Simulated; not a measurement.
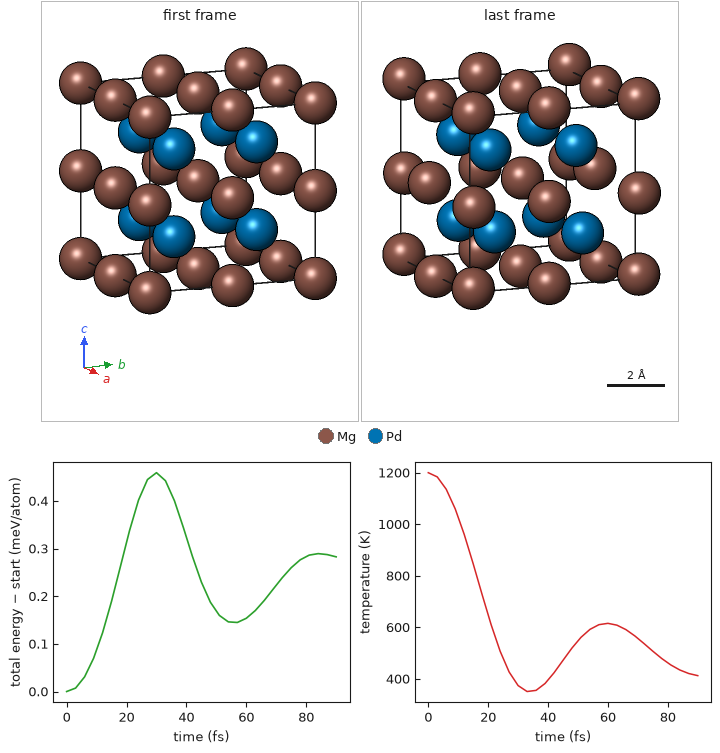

A Born-Oppenheimer molecular dynamics run of a 16-atom cell of MgPd (set up in Pm-3m), 90 fs long. Style: spheres-only. Shown: the simulation cell, slightly off an axis.

All numbers below come from DFT PBEsol, scalar-relativistic, plane waves, PAW. Set-up: plane-wave cutoff 420 eV; k-point mesh 2 × 2 × 2; Fermi-Dirac smearing 0.103 eV; volume 1.04 times that of the reference cell; constant energy (NVE); velocities drawn for 1200 K; time step 3 fs.

Check the integration.

Answer. The total energy stays between 0 and 0.46 meV per atom of its start. A straight-line fit has a slope that amounts to +0.1 meV per atom over 90 fs (0.1 % of the mean kinetic energy), and the ripple about it is 0.4 % of the kinetic energy's fluctuation. With a drift under 2 % and a ripple under 7 %, the integration is accurate. The mean temperature in the second half is 524 K (standard deviation 69 K). The first frame carries almost no forces, so kinetic energy first flows into potential energy: the temperature drops from 1200 to 351 K within 33 fs, and without a thermostat its mean stays below the start. The potential energy still changes at the end, so equilibrium isn't shown. The potential energy in the second half lies on average 82.2 meV per atom above the first frame. The mean pressure there is −3.8 GPa.

Limits of the set-up: the k-point mesh may be coarse for a cell with partly filled bands.

Cost: the PBEsol dynamics run behind this (16 atoms in its input) took 2.8 min of wall time on 4 threads of Arm Neoverse N1, with a peak memory of 1 GiB. The command was `dft run input.yaml --threads 4 --pin off --max-ram 5120MiB --backend cpu --events-out ev --progress --plain --runs-dir out`. The host was shared, so the time is rough. The program was a development build.
